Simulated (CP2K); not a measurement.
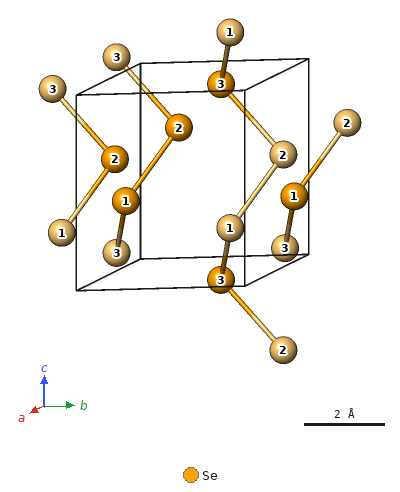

The input geometry (ball-and-stick view of the cell of the calculation, seen slightly off an axis; neighbours outside the cell are drawn fainter; atoms are numbered from 1 in the order of the input).

# Geometry relaxation, with input and output: Se (part 1 of 4)

- system: Se (P3₁21, 3 atoms in the cell)
- method: DFT, PBE, Gaussian and plane waves, basis SZV-MOLOPT-SR-GTH, GTH potentials (CP2K 2026.2)

The structure derives from an entry of the Crystallography Open Database. The geometry comes from this level: r2scan-rvv10.

### Input file
```
&GLOBAL
 PROJECT run
 RUN_TYPE CELL_OPT
 PRINT_LEVEL LOW
&END GLOBAL
&MOTION
 &CELL_OPT
  OPTIMIZER BFGS
  KEEP_SPACE_GROUP T
  KEEP_SYMMETRY F
  EXTERNAL_PRESSURE [bar] 0.0
  PRESSURE_TOLERANCE [bar] 300
  MAX_FORCE 3e-4
  MAX_ITER 30
 &END CELL_OPT
 &PRINT
  &CELL
  &END CELL
  &FORCES
  &END FORCES
  &STRESS
  &END STRESS
 &END PRINT
&END MOTION
&FORCE_EVAL
 METHOD QS
 STRESS_TENSOR ANALYTICAL
 &DFT
  BASIS_SET_FILE_NAME BASIS_MOLOPT
  POTENTIAL_FILE_NAME GTH_POTENTIALS
  &QS
   EXTRAPOLATION USE_GUESS
  &END QS
  &MGRID
   CUTOFF 280
   REL_CUTOFF 50
  &END MGRID
  &XC
   &XC_FUNCTIONAL PBE
   &END XC_FUNCTIONAL
  &END XC
  &KPOINTS
   SCHEME MONKHORST-PACK 5 5 5
   SYMMETRY F
   FULL_GRID F
  &END KPOINTS
  &SCF
   ADDED_MOS 9
   EPS_SCF 1e-6
   MAX_SCF 80
   &DIAGONALIZATION
   &END DIAGONALIZATION
   &MIXING
    METHOD BROYDEN_MIXING
    ALPHA 0.3
   &END MIXING
   &SMEAR
    METHOD FERMI_DIRAC
    ELECTRONIC_TEMPERATURE [K] 232
   &END SMEAR
   &PRINT
    &ITERATION_INFO
    &END ITERATION_INFO
   &END PRINT
  &END SCF
 &END DFT
 &SUBSYS
  &CELL
   A 4.29264775 0.00000000 0.00000000
   B -2.14632388 3.71754200 0.00000000
   C 0.00000000 -0.00000000 5.04085705
  &END CELL
  &COORD
   SCALED
   Se 0.22846780 0.00000000 0.33333333
   Se -0.00000000 0.22846780 0.66666667
   Se 0.77153220 0.77153220 0.00000000
  &END COORD
  &KIND Se
   BASIS_SET SZV-MOLOPT-SR-GTH
   POTENTIAL GTH-PBE
  &END KIND
 &END SUBSYS
 &PRINT
  &STRESS_TENSOR
  &END STRESS_TENSOR
  &FORCES
  &END FORCES
 &END PRINT
&END FORCE_EVAL
```

Machine: 2 threads of Arm Neoverse N1, 98 GiB of memory available, shared host.

Launched with:
```bash
cp2k.psmp -i run.inp
```

### Log
```
CP2K| version string:                                       CP2K version 2026.2
 CP2K|            -lib tblite libvori libbqb
 CP2K| Input file name                                                   run.inp

 GLOBAL| Force Environment number                                              1
 GLOBAL| Cholesky decomposition library                                ScaLAPACK
 GLOBAL| Direct generalized diagonalization requested                          F
 GLOBAL| Matrix multiplication library                                 ScaLAPACK

 GENERATE|  Preliminary Number of Bonds generated:                             0
 GENERATE|  Achieved consistency in connectivity generation.

 *******************************************************************************
 *******************************************************************************
 **                                                                           **
 **     #####                         ##              ##                      **
 **    ##   ##            ##          ##              ##                      **
 **   ##     ##                       ##            ######                    **
 **   ##     ##  ##   ##  ##   #####  ##  ##   ####   ##    #####    #####    **
 **   ##     ##  ##   ##  ##  ##      ## ##   ##      ##   ##   ##  ##   ##   **
 **   ##  ## ##  ##   ##  ##  ##      ####     ###    ##   ######   ######    **
 **    ##  ###   ##   ##  ##  ##      ## ##      ##   ##   ##       ##        **
 **     #######   #####   ##   #####  ##  ##  ####    ##    #####   ##        **
 **           ##                                                    ##        **
 **                                                                           **
 **                                                ... make the atoms dance   **
 **                                                                           **
 **                      J. Chem. Phys. 152, 194103 (2020)                    **
 **                                                                           **
 *******************************************************************************

 *** available. The full set of unoccupied MOs will be used. Use           ***
 *** 'ADDED_MOS -1' to always use all available MOs and to get rid of this ***
 *** warning.                                                              ***

 TOTAL NUMBERS AND MAXIMUM NUMBERS

  Total number of            - Atomic kinds:                                   1
                             - Atoms:                                          3
                             - Shell sets:                                     3
                             - Shells:                                         6
                             - Primitive Cartesian functions:                 12
                             - Cartesian basis functions:                     12
                             - Spherical basis functions:                     12

  Maximum angular momentum of the orbital basis functions:                     1

 SCF PARAMETERS         Density guess:                                    ATOMIC
                        --------------------------------------------------------
                        max_scf:                                              80
                        max_scf_history:                                       0
                        max_diis:                                              4
                        --------------------------------------------------------
                        eps_scf:                                        1.00E-06
                        eps_scf_history:                                0.00E+00
                        eps_diis:                                       1.00E-01
                        eps_eigval:                                     1.00E-05
                        --------------------------------------------------------
                        level_shift [a.u.]:                             0.000000
                        added MOs                                         3    0
                        --------------------------------------------------------
                        Mixing method:                            BROYDEN_MIXING
                                                charge density mixing in g-space
                        --------------------------------------------------------
                        Smear method:                                FERMI_DIRAC
                        Electronic temperature [K]:                        232.0
                        Electronic temperature [a.u.]:                  7.35E-04
                        Accuracy threshold:                             1.00E-10
                        --------------------------------------------------------
                        No outer SCF

 CELL_OPT| Pressure tolerance [bar]:                                       300.0
 CELL_OPT| Keep volume of cell:                                               NO
 CELL_OPT| Keep angles between the cell vectors:                              NO
 CELL_OPT| Keep cell symmetry:                                                NO
 CELL_OPT| Constraint:                                                      NONE

 BFGS| Use rational function optimization for step estimation:                NO
 BFGS| Use model Hessian for initial guess:                                   NO
 BFGS| Restart Hessian:                                                       NO
 BFGS| Trust radius:                                                       0.472

 -------------------------------------------------------------------------------
 ----                   SPACE GROUP SYMMETRY INFORMATION                    ----
 -------------------------------------------------------------------------------
 SPGR| SPACE GROUP NUMBER:                                                   152
 SPGR| INTERNATIONAL SYMBOL:                                              P3_121
 SPGR| POINT GROUP SYMBOL:                                                    32
 SPGR| SCHOENFLIES SYMBOL:                                                  D3^4
 SPGR| NUMBER OF SYMMETRY OPERATIONS:                                          6
 SPGR| NUMBER OF UNIQUE ROTATIONS:                                             6
 SPGR| NUMBER OF REDUCED SYMMETRY OPERATIONS:                                  6
 SPGR| NUMBER OF PARTICLES AND SYMMETRIZED PARTICLES:                  3       3
 SPGR| NUMBER OF ATOMS AND SYMMETRIZED ATOMS:                          3       3
 SPGR| NUMBER OF SHELLS AND SYMMETRIZED SHELLS:                        0       0

 *******************************************************************************
 ***                     STARTING   CELL   OPTIMIZATION                      ***
 ***                                   BFGS                                  ***
 *******************************************************************************

 CELL| Volume [angstrom^3]:                                            80.442492
 CELL| Vector a [angstrom]:       4.293     0.000     0.000   |a| =     4.292648
 CELL| Vector b [angstrom]:      -2.146     3.718     0.000   |b| =     4.292648
 CELL| Vector c [angstrom]:       0.000    -0.000     5.041   |c| =     5.040857
 CELL| Angle (b,c), alpha [degree]:                                    90.000000
 CELL| Angle (a,c), beta  [degree]:                                    90.000000
 CELL| Angle (a,b), gamma [degree]:                                   120.000000
 CELL| Numerically orthorhombic:                                              NO
 CELL| Periodicity                                                           XYZ

 Extrapolation method: initial_guess

 Number of electrons:                                                         18
 Number of occupied orbitals:                                                  9
 Number of molecular orbitals:                                                12

 Number of orbital functions:                                                 12
 Number of independent orbital functions:                                     12

 SCF WAVEFUNCTION OPTIMIZATION

  ------------------------------------------------------------------------------
     1 NoMix/Diag. 0.30E+00    0.2     0.43120846       -28.3101910381 -2.83E+01
     2 Broy./Diag. 0.30E+00    0.3     0.02267937       -28.3318326256 -2.16E-02
     3 Broy./Diag. 0.30E+00    0.3     0.05450458       -28.2248272756  1.07E-01
     4 Broy./Diag. 0.30E+00    0.3     0.00104414       -28.1855662669  3.93E-02
     5 Broy./Diag. 0.30E+00    0.3     0.00121667       -28.1840824571  1.48E-03
     6 Broy./Diag. 0.30E+00    0.3     0.00004772       -28.1833474612  7.35E-04
     7 Broy./Diag. 0.30E+00    0.3     0.00012810       -28.1818607479  1.49E-03
     8 Broy./Diag. 0.30E+00    0.3     0.00000218       -28.1816879131  1.73E-04
     9 Broy./Diag. 0.30E+00    0.3     0.00000378       -28.1816001672  8.77E-05
    10 Broy./Diag. 0.30E+00    0.3     0.00000014       -28.1815999854  1.82E-07

  *** SCF run converged in    10 steps ***

  Electronic density on regular grids:        -17.9999999977        0.0000000023
  Core density on regular grids:               17.9999999967       -0.0000000033
  Total charge density on r-space grids:       -0.0000000010
  Total charge density g-space grids:          -0.0000000010

  Overlap energy of the core charge distribution:               0.00000000919632
  Self energy of the core charge distribution:                -59.73772061093890
  Core Hamiltonian energy:                                     13.84807322965047
  Hartree energy:                                              23.94565489407422
  Exchange-correlation energy:                                 -6.23760750736916
  Electronic entropic energy:                                  -0.00000000000024
  Fermi energy:                                                 0.16509706547696

  Total energy:                                               -28.18159998538729
  Total energy (extrapolated to T->0):                        -28.18159998538717

 ENERGY| Total FORCE_EVAL ( QS ) energy [hartree]            -28.181598413788596

 FORCES| Atomic forces [hartree/bohr]
 FORCES|   Atom     x               y               z               |f|
 FORCES|      1  5.10191922E-02  1.89226152E-08 -6.66453847E-09   5.10191922E-02
 FORCES|      2 -2.55095821E-02  4.41824494E-02 -6.60668089E-07   5.10179146E-02
 FORCES|      3 -2.55096280E-02 -4.41824994E-02  6.67331695E-07   5.10179809E-02
 FORCES| Sum    -1.79573691E-08 -3.11061092E-08 -9.33249418E-13
 FORCES| Total atomic force                                       3.59173654E-08

 STRESS| Analytical stress tensor [bar]
 STRESS|                        x                   y                   z
 STRESS|      x        1.11152188212E+05  -3.09691619070E-01  -1.86475890749E-02
 STRESS|      y       -3.09691619070E-01   1.11150879422E+05   2.92014772841E+00
 STRESS|      z       -1.86475890749E-02   2.92014772841E+00   1.91707654977E+05
 STRESS| 1/3 Trace                                             1.38003574204E+05
 STRESS| Determinant                                           2.36848356079E+15

 STRESS| Eigenvectors and eigenvalues of the analytical stress tensor [bar]
 STRESS|                        1                   2                   3
 STRESS| Eigenvalues   1.11150809740E+05   1.11152257788E+05   1.91707655082E+05
 STRESS|      x           0.219198824822      0.975680211543     -0.000000231627
 STRESS|      y           0.975680210904     -0.219198824670      0.000036249562
 STRESS|      z          -0.000035317208      0.000008171855      0.999999999343

 SPGR STRESS| Symmetrized stress tensor [GPa]
 SPGR STRESS|                        x                   y                   z
 SPGR STRESS|      x        1.11151533847E+01  -1.49496005563E-08  -8.11216324501E-21
 SPGR STRESS|      y       -1.49496005563E-08   1.11151533787E+01  -1.21682448675E-20
 SPGR STRESS|      z       -8.11216324501E-21  -1.21682448675E-20   1.91707654977E+01
 SPGR STRESS| 1/3 Trace                                             1.38003574204E+01
 SPGR STRESS| Determinant                                           2.36848356184E+03

 SPGR STRESS| Eigenvectors and eigenvalues of the symmetrized stress tensor [GPa]
 SPGR STRESS|                        1                   2                   3
 SPGR STRESS| Eigenvalues   1.11151533665E+01   1.11151533970E+01   1.91707654977E+01
 SPGR STRESS|      x           0.634129254818      0.773227061208     -0.000000000000
 SPGR STRESS|      y           0.773227061208     -0.634129254818     -0.000000000000
 SPGR STRESS|      z           0.000000000000     -0.000000000000      1.000000000000

 OPT| **************************************************************************
 OPT| Step number                                                              0
 OPT| Optimization method                                                   BFGS
 OPT| Total energy [hartree]                                      -28.1815984138
 OPT| Internal pressure [bar]                                  138003.5742036131
 OPT| Used time [s]                                                        3.083
 OPT| **************************************************************************
 OPT| Estimated peak process memory [MiB]                                    206

 --------------------------
 OPTIMIZATION STEP:      1
 --------------------------

 CELL| Volume [angstrom^3]:                                            81.344392
 CELL| Vector a [angstrom]:       4.306     0.000     0.000   |a| =     4.306027
 CELL| Vector b [angstrom]:      -2.146     3.733     0.000   |b| =     4.306033
 CELL| Vector c [angstrom]:      -0.000    -0.000     5.061   |c| =     5.060507
 CELL| Angle (b,c), alpha [degree]:                                    90.000000
 CELL| Angle (a,c), beta  [degree]:                                    90.000000
 CELL| Angle (a,b), gamma [degree]:                                   119.897222
 CELL| Numerically orthorhombic:                                              NO
 CELL| Periodicity                                                           XYZ

 Extrapolation method: initial_guess

 Number of electrons:                                                         18
 Number of occupied orbitals:                                                  9
 Number of molecular orbitals:                                                12

 Number of orbital functions:                                                 12
 Number of independent orbital functions:                                     12

 SCF WAVEFUNCTION OPTIMIZATION
```

Timing: the PBE relaxation behind this (3 atoms in its input) needed 48 s of wall time on 2 threads of Arm Neoverse N1. The machine was shared with other jobs.
